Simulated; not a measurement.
**GaAs: density, localisation and related maps**

```xyz
4
Lattice="2.0653 3.5771 0.0000 0.0000 0.0000 -6.6735 -4.1305 0.0000 0.0000" Properties=species:S:1:pos:R:3 pbc="T T T"
Ga   -0.3141    2.3848   -0.0006
Ga   -1.7511    1.1924   -3.3373
As    0.2979    2.3848   -4.1770
As   -2.3631    1.1924   -0.8403
```

Space group P2₁; a structure from a database of computed crystals, not necessarily the ambient phase; changed on purpose from its base cell (mode 4 frozen in at -0.308 Å, equal normal strain along x and y +0.0200); not relaxed (largest force 0.4 eV/Å); computed pressure about −3 GPa in this cell; PAW files of the earlier set (soft_1).

Method: DFT PBE, scalar-relativistic, plane waves, PAW.

Core electrons are frozen (PAW), and the valence fields are smoothed inside the atomic spheres.

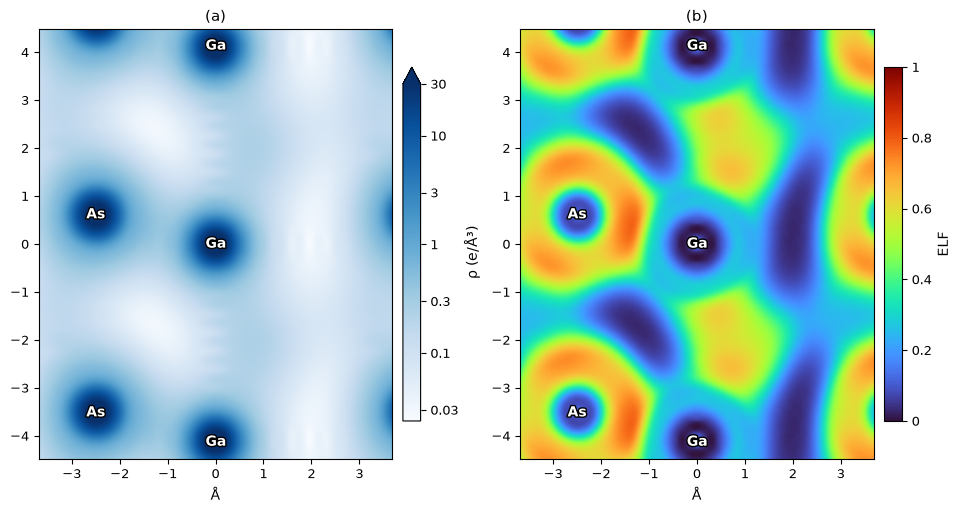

Figure 1. (a) valence electron density; (b) electron localisation function on the (100) plane of the conventional cell.

Q: Interpret the plot.

A: The plane passes through Ga and As nuclei.
Ga–As (2.57 Å): ρ at the midpoint is about 0.41 e/Å³; the ELF peaks at about 0.80 between the atoms: a covalent bond.
Between the atoms the lowest density in this plane is 0.02 e/Å³.

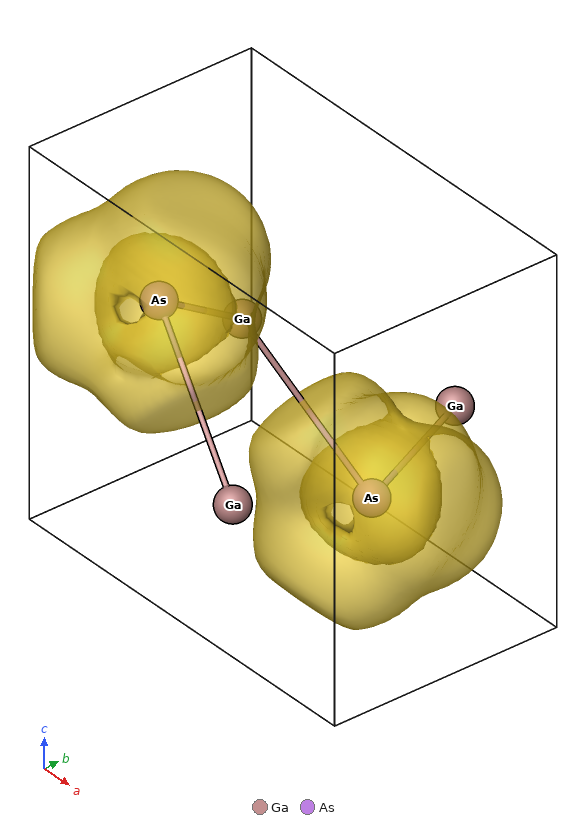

Figure 2. Isosurface of the electron localisation function at 0.6 (yellow), seen slightly off an axis. Core shells and regions of very low density are left out. Sticks mark near contacts.

Q: What do the ELF domains correspond to?

A: At this value the surface marks out two regions on As in which the atom's valence shell and bonds are merged, counted in one cell of 4 atoms. Regions shared between cells count once. Profiles from the grid: Ga–As (2.51 Å): the ELF peaks at about 0.80 between the atoms (a covalent bond).

The PBE single point behind this (4 atoms in its input) needed 28 s on one thread of Intel Xeon 6975P-C (Granite Rapids), with a peak memory of 0.67 GiB. Command: `dft run input.yaml --threads 1 --pin off --max-ram 2048MiB --backend cpu --events-out ev --progress --plain --runs-dir out`. The host was shared with other jobs. The program was a development build.
